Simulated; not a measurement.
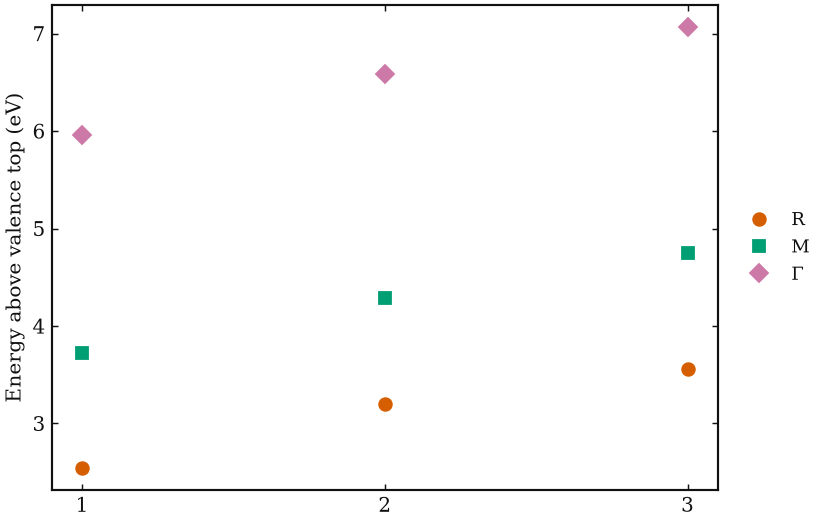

Lowest conduction level at each named k point, counted from the valence-band top at X, by several methods on one cell of cubic perovskite-type KMgH₃, space group Pm-3m, 5 atoms in the cell, relaxed with r2SCAN; cubic a = 3.992 Å. All runs are without spin-orbit coupling and carry no moments.

**Which column is which method? They are HSE06, PBE and r2SCAN.**

1 is PBE; 2 is r2SCAN; 3 is HSE06.

| method | program | R (eV) | M (eV) | Γ (eV) |
| --- | --- | --- | --- | --- |
| PBE | unnamed code | 2.54 | 3.72 | 5.96 |
| r2SCAN | unnamed code | 3.20 | 4.29 | 6.59 |
| HSE06 | unnamed code | 3.56 | 4.75 | 7.07 |

**Does HSE06 shift these levels rigidly from PBE?**

The shifts are +1.02 eV at R, +1.03 eV at M and +1.11 eV at Γ, and at points that aren't plotted +1.19 eV (X): over the named points that both runs hold, a spread of 0.17 eV on a mean of 1.09 eV, so one shift describes them only roughly.

Settings. PBE: built-in PAW set, 6×6×6 k mesh, 420 eV cutoff, Fermi-Dirac smearing of 0.02 eV. r2SCAN: built-in PAW set, 6×6×6 k mesh, 500 eV cutoff, fixed occupations. HSE06: built-in PAW set, 4×4×4 k mesh, 420 eV cutoff, fixed occupations.

LDA, GGA and most meta-GGA functionals understate gaps. r2SCAN and HSE06: the PAW data sets were made with another functional. HSE06: the k mesh is thin for exact exchange.

Wall times with 5 atoms in the input: PBE single point, 0.59 s; r2SCAN single point, 1.2 s; HSE06 single point, 9.6 s. They ran on 4 threads of Arm Neoverse V2. Launch command: `dft run input.yaml --threads 4 --pin off --max-ram 4608MiB --backend cpu --events-out ev --progress --plain --runs-dir out`. The times give a sense of scale, and aren't a controlled comparison. The hosts were shared with other jobs. The program was a development build.
